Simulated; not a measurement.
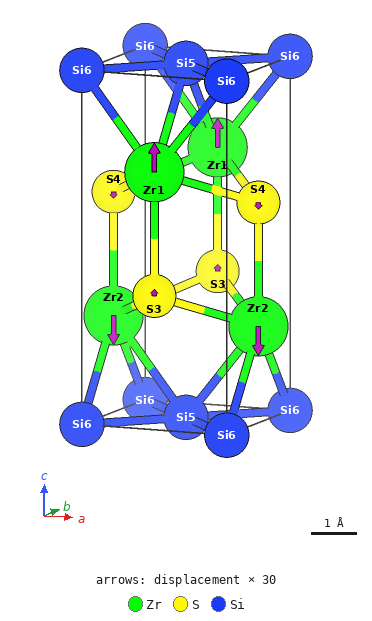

This is a relaxation of crystalline ZrSiS (set up in P4/nmm). The starting structure is drawn; purple arrows show the displacements (the part carried along by the change of the cell is left out), 30 times their true length.

The picture is a ball-and-stick view of the cell of the calculation, seen slightly off an axis.

The run lets cell and atoms move.

Level of theory: Kohn-Sham DFT of a periodic cell, PBE with D4, built-in PAW.

Input
```yaml
crystal:
  lattice:
    - [3.544, 0.0, 0.0]
    - [0.0, 3.544, 0.0]
    - [0.0, 0.0, 8.055]
  atoms:
    - { symbol: Zr, position: [0.5, 0.0, 0.7275] }
    - { symbol: Zr, position: [0.0, 0.5, 0.2725] }
    - { symbol: S, position: [0.5, 0.0, 0.378] }
    - { symbol: S, position: [0.0, 0.5, 0.622] }
    - { symbol: Si, position: [0.5, 0.5, 0.0] }
    - { symbol: Si, position: [0.0, 0.0, 0.0] }
hamiltonian:
  xc: pbe
  pseudopotentials: { kind: paw }
  dispersion: d4
kpoints:
  mp_grid: { grid: [8, 8, 4] }
scf:
  occupations: { method: fermi_dirac, width: 0.05 }
output:
  forces: true
  stress: true
  write_density: true
  write_potential: true
  elf: true
  volumetric_format: npy
relax:
  f_tol: 0.01
  max_steps: 40
  cell: { stress_tol: 0.05 }
```

Run as
```bash
dft run input.yaml --threads 2 --pin off --max-ram 5632MiB --backend cpu --events-out ev --progress --plain --runs-dir out
```

Q: Atoms of which element are displaced furthest, and by how much?

A: Zirconium: up to 0.023 Å, against 0.005 Å for sulfur.

Q: What did the optimiser do to the structure, and how much energy did it gain?

A: After 2 accepted moves (4 points after the start) the energy has fallen by 2.0 meV per atom. Largest force component: 0.32 eV/Å at the start, 0.007 eV/Å at the end. The pressure goes from −1.39 to −0.03 GPa. The line search rejected the trial step at point 1 of the run, counted from 0. At 1 point the geometry stayed and the basis and grid were re-selected for the new cell (energy shift of less than 0.05 meV per atom at most each time). The largest moves relative to the cell, 0.023 Å, are those of Zr1 and Zr2. Zr1 goes along +c. Largest moves by element: Zr 0.023 Å, S 0.005 Å. Si stays in place. The volume changes by −0.9 %, with a = b 3.544 → 3.526 Å (−0.5 %), c 8.055 → 8.069 Å (+0.2 %). Near-neighbour distances that change, for instance: Zr1–S3 2.815 → 2.837 Å, Zr1–Si5 2.821 → 2.800 Å, Si5–Si6 2.506 → 2.493 Å. The space group stays P4/nmm (No. 129). At step 1 the optimiser overshot: the energy rose above the start, and later steps came back.

Timing: the PBE+D4 cell relaxation behind this (6 atoms in its input) took 14 s of wall time on 2 threads of Intel Xeon 6975P-C (Granite Rapids), with a peak memory of 0.52 GiB. The host was shared, and the program was a development build.
